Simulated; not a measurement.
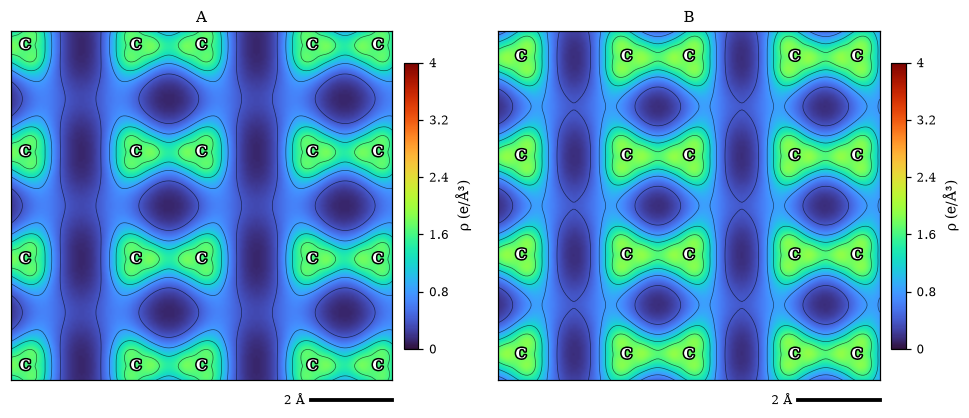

C. The valence charge density (pseudo) of two cells that differ in size and shape, on the (11̄0) plane of each (indices in the axes of the calculation cell), at one length scale and on one colour scale; one has 5.4 and the other 6.5 Å³ an atom.

Space group P6₃/mmc.

The calculation used DFT r2SCAN, scalar-relativistic, plane waves, PAW.

Core electrons are frozen (PAW), and the valence fields are smoothed inside the atomic spheres.

The larger cell:

```
CELL_PARAMETERS angstrom
2.63533 0.00000 0.00000
-1.31767 2.28226 0.00000
0.00000 0.00000 8.69434
ATOMIC_POSITIONS crystal
C 0.00000 0.00000 0.09293
C 0.00000 0.00000 0.59293
C 0.00000 0.00000 0.40707
C 0.00000 0.00000 0.90707
C 0.33333 0.66667 0.15550
C 0.66667 0.33333 0.65550
C 0.33333 0.66667 0.34450
C 0.66667 0.33333 0.84450
```

The smaller cell: a = 2.447 Å, b = 2.447 Å, c = 8.280 Å, α = 90.00°, β = 90.00°, γ = 120.00°.

Question: Which panel shows the smaller cell, and what does the compression change?

Answer: Panel B is the smaller cell, by 18 % in volume. From the larger cell to the smaller, one C–C contact goes from 1.62 to 1.54 Å, and the density at its midpoint from 1.4 to 1.7 e/Å³; the pressure goes from −50 to 25 GPa; the Kohn–Sham gap goes from 4.4 eV to 5.2 eV.

Cost: of two timed runs behind this (r2SCAN single point; inputs of 8 atoms), the shorter took 1.3 s of wall time and the longer 1.5 s, on 2 threads of AMD EPYC 9R45 (Zen 5). Launch command: `dft run input.yaml --threads 2 --pin off --max-ram 5120MiB --backend cpu --events-out ev --progress --plain --runs-dir out`. The hosts were shared, and the program was a development build.
